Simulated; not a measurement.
RuS₂

```
CELL_PARAMETERS angstrom
5.63190 0.00000 0.00000
0.00000 5.63190 0.00000
0.00000 0.00000 5.63190
ATOMIC_POSITIONS crystal
Ru 0.00000 0.50000 0.50000
Ru 0.50000 0.50000 0.00000
Ru 0.50000 0.00000 0.50000
Ru 0.00000 0.00000 0.00000
S 0.38791 0.11209 0.88791
S 0.11209 0.88791 0.38791
S 0.88791 0.38791 0.11209
S 0.61209 0.61209 0.61209
S 0.38791 0.38791 0.38791
S 0.11209 0.61209 0.88791
S 0.88791 0.11209 0.61209
S 0.61209 0.88791 0.11209
```

Space group Pa-3; a cell that goes back to a database of computed crystals (as listed there, or changed since), not necessarily the ambient phase; started from the database_205 prototype, which need not be the ambient phase; computed without spin polarisation.

Theory: DFT r2SCAN, scalar-relativistic, plane waves, PAW.

In a PAW calculation such maps are meaningful between the atoms, not at the nuclei.

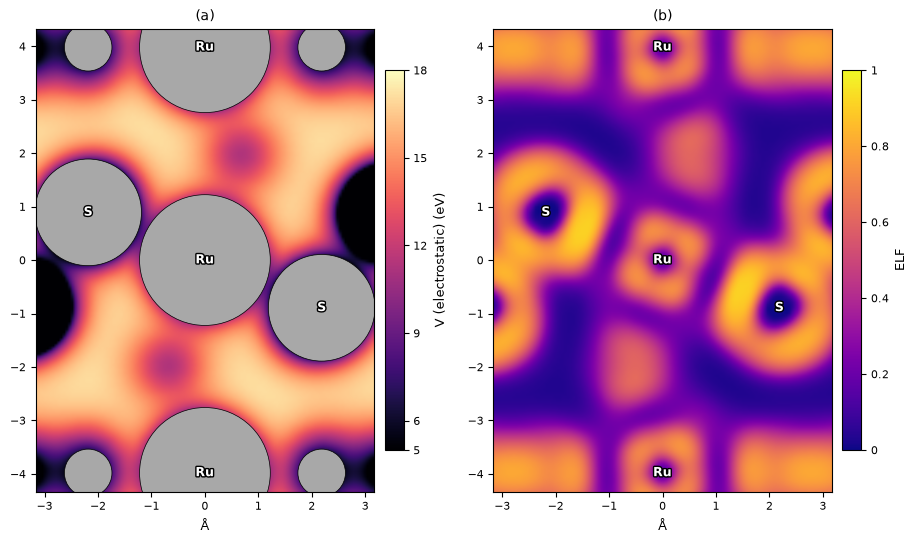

Figure 1. (a) electrostatic potential (local pseudopotential plus Hartree) felt by an electron; (b) ELF on the (011) plane of the conventional cell. Grey discs cover the atomic cores in the potential map.

**Describe what can be read from this map.**

The section cuts through Ru and S sites.
Atoms just off the plane (S, 0.9 Å away) can leave unmarked features too.
Ru–S (2.36 Å): the ELF peaks at about 0.90 in the valence shell of S, 0.8 Å from its nucleus, and is about 0.40 at the midpoint.
The features right at Ru lie inside the PAW spheres, where the map follows smoothed inner orbitals and isn't to be read closely.
Outside the cores the potential energy rises away from the atoms and is highest about 1.9 Å from the nearest atoms; its zero is arbitrary.

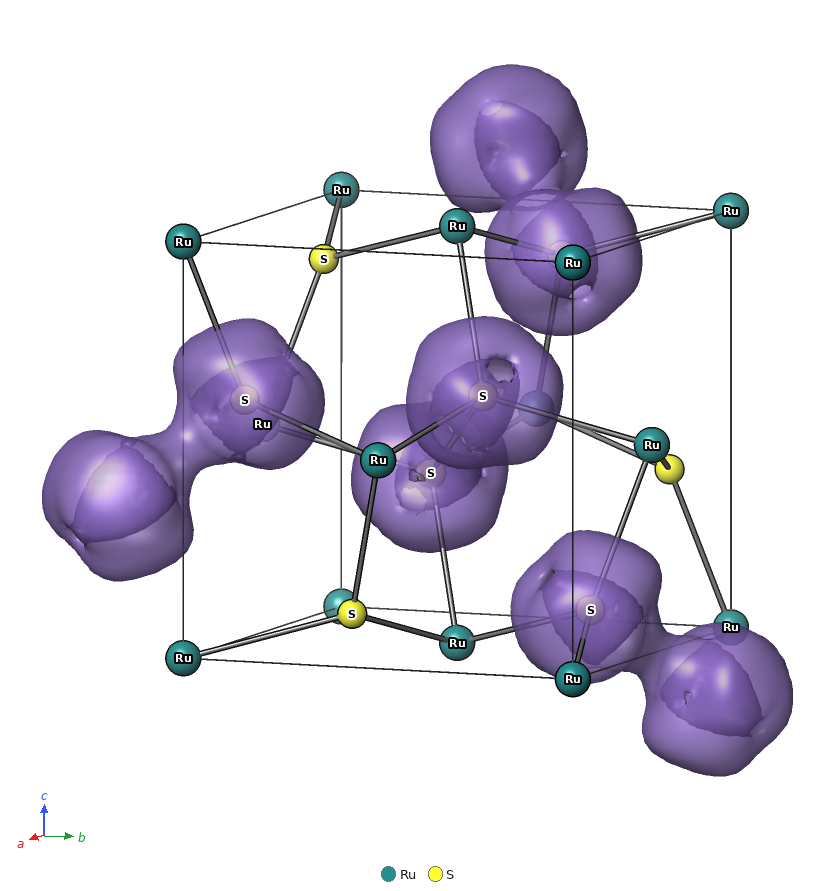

Figure 2. Isosurface of the ELF at 0.7 (purple), seen slightly off an axis. Only the valence region is drawn (cores and ρ < 0.01 e/Å³ removed). Sticks mark near contacts.

**Where are the electrons localised?**

At this value the surface marks out four regions between bonded S–S atoms (shared pairs), counted in one cell of 12 atoms. Regions shared between cells count once.


S–S (2.19 Å): the ELF peaks at about 0.85 between the atoms: a covalent bond.

**Does the calculation make it a metal, or give it a gap?**

It is gapped, with a Kohn–Sham gap of 0.90 eV on the k-point mesh, an upper bound to the gap of this method.

Run time: the r2SCAN cell relaxation behind this (12 atoms in its input) took 2.5 min of wall time on one thread of Arm Neoverse V2, with a peak memory of 0.93 GiB. Launch command: `dft run input.yaml --threads 1 --pin off --max-ram 2560MiB --backend cpu --events-out ev --progress --plain --runs-dir out`. The host was shared, so the time is rough. The program was a development build.
